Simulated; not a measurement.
```cif
data_structure
_symmetry_space_group_name_H-M 'P 1'
_symmetry_Int_Tables_number 1
_cell_length_a 5.5237
_cell_length_b 5.5237
_cell_length_c 5.5237
_cell_angle_alpha 90.000
_cell_angle_beta 90.000
_cell_angle_gamma 90.000
_cell_volume 168.54
loop_
_atom_site_label
_atom_site_type_symbol
_atom_site_fract_x
_atom_site_fract_y
_atom_site_fract_z
_atom_site_occupancy
Lu1 Lu 0.00000 0.00000 0.00000 1
Lu2 Lu 0.50000 0.50000 0.00000 1
Lu3 Lu 0.50000 0.00000 0.50000 1
Lu4 Lu 0.00000 0.50000 0.50000 1
P1 P 0.50000 0.00000 0.00000 1
P2 P 0.00000 0.50000 0.00000 1
P3 P 0.00000 0.00000 0.50000 1
P4 P 0.50000 0.50000 0.50000 1
```

Space group Fm-3m; a structure from a database of computed crystals, not necessarily the ambient phase.

Method: Kohn-Sham DFT of a periodic cell, PBE, built-in PAW.

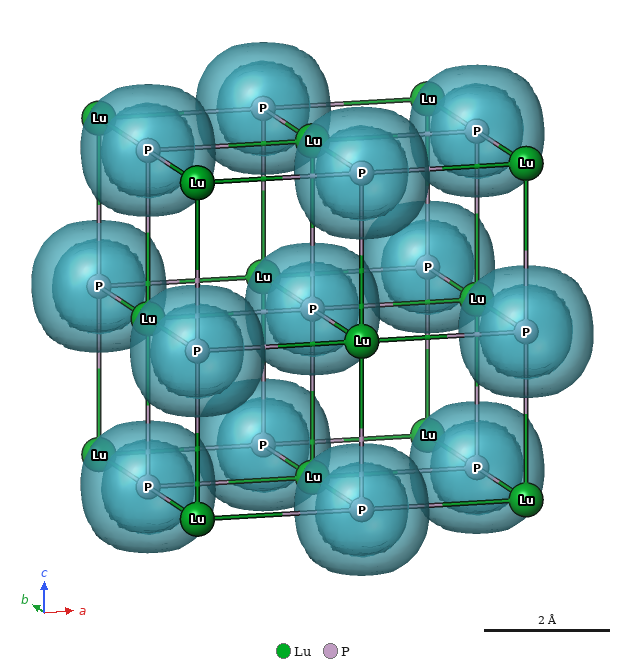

LuP. Isosurface of the ELF at 0.8 (cyan), seen slightly off an axis. Core shells and regions of very low density are left out. Sticks mark near contacts.

In a PAW calculation such maps are meaningful between the atoms, not at the nuclei.

What do the ELF domains correspond to?

Answer. The ELF exceeds this value in four regions wrapped around P (the valence shell of each), counted in one cell of 8 atoms. Regions shared between cells count once. Along the contacts the grid gives the following. Lu–P (2.76 Å): the ELF peaks at about 0.85 in the valence shell of P, 0.9 Å from its nucleus, and is about 0.35 at the midpoint.

Time and hardware: a run of the PBE single point behind this (2 atoms in its input) took 1.9 s of wall time on one thread of Intel Xeon at 2.3 GHz, with a peak memory of 0.34 GiB. Launch command: `dft run input.yaml --threads 1 --pin off --max-ram 3584MiB --backend cpu --events-out ev --progress --plain --runs-dir out`. The host was shared, and the program was a development build.
